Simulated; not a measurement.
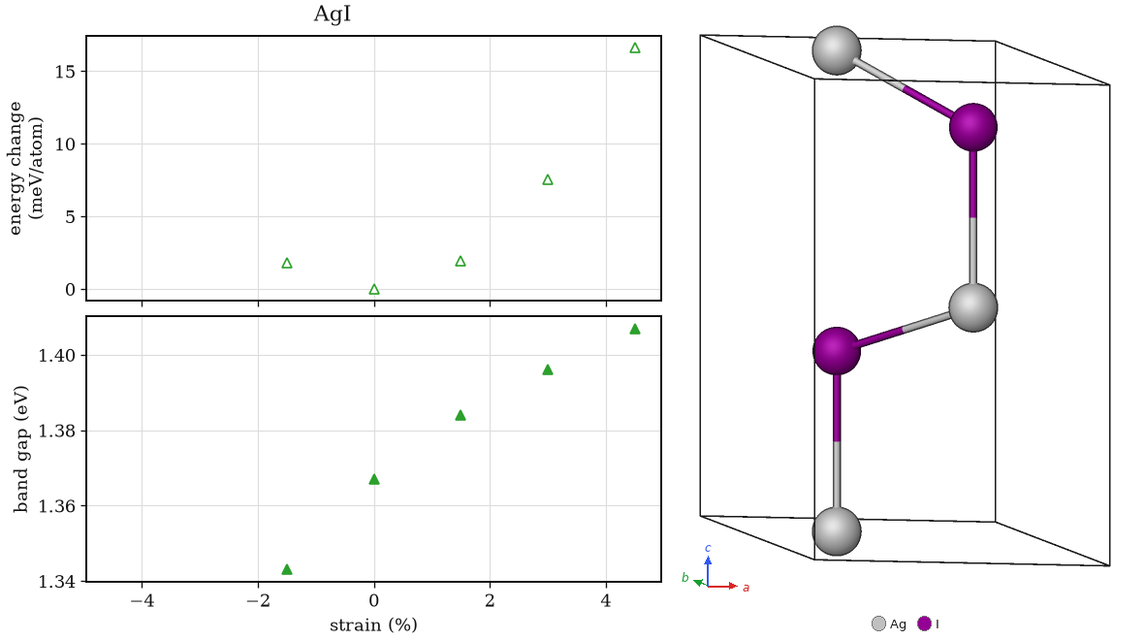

The figure shows the energy change and band gap against strain for AgI, space group P6_3mc (No. 186). The cell is drawn beside the plot.

Cell as given: a = 4.686 Å, b = 4.686 Å, c = 7.661 Å, α = 90.00°, β = 90.00°, γ = 120.00°; 4 atoms.

Computed with an electronic-structure code: energy, stress and cell of a relaxed crystal along a series of strains, atoms and what the cell freedom names relaxed within the symmetry; plane waves with PAW datasets, Γ-centred k mesh; energies extrapolated to zero smearing. Level: PBE, no spin polarisation.

- wave cutoff: 420 eV
- k mesh: 6×6×4
- occupations: Gaussian
- smearing width: 0.02 eV
- strain kind: biaxial in the ab plane
- cell freedom: length and tilt of c free

The points at strain −4.5 % and −3.0 % are left out of the plot. What values does the calculation give there?

```json
{"strain (%)": "-4.5", "energy change (meV/atom)": "16.47", "band gap (eV)": "1.257"}
{"strain (%)": "-3.0", "energy change (meV/atom)": "7.35", "band gap (eV)": "1.308"}
```

Wall time of the runs with 4 atoms in the input: PBE single point, 13 s on one thread of Arm Neoverse V2; PBE cell relaxation (6 runs), 57 to 68 s each on one thread of Arm Neoverse V1. Each time covers all that its run computed. The hosts were shared, so the times are rough. The program was a development build.
